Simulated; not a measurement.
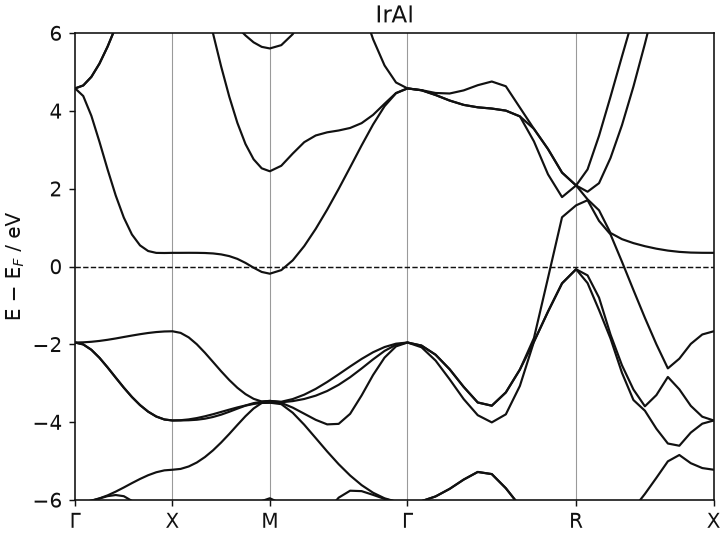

Band structure. Energies are counted from the Fermi level.

System: CsCl-type IrAl, space group Pm-3m, 2 atoms in the cell; cubic a = 2.995 Å.

Computed with an electronic-structure code: r2SCAN, all-electron LAPW, no spin polarisation, no spin-orbit coupling, 9×9×9 k mesh, Fermi-Dirac smearing of 0.05 eV.

Is there a gap at the Fermi level?

Answer. A metal: 2 bands cross the Fermi level along this path.

On which lines of the path do bands cross the Fermi level?

Answer. Bands cross the Fermi level on X–M, M–Γ, Γ–R and R–X, and not on Γ–X.

Spin-orbit coupling is left out, which matters for Ir. The cell comes from a database of computed structures, and whether it is the stable form of this composition wasn't checked. Bands are joined in order of energy, so crossings between the computed points show as kinks or gaps.

The r2SCAN band structure behind this (2 atoms in its input) took 29 s of wall time on one thread of Arm Neoverse N1, with a peak memory of 0.38 GiB. The host was shared with other jobs. The program was a development build.
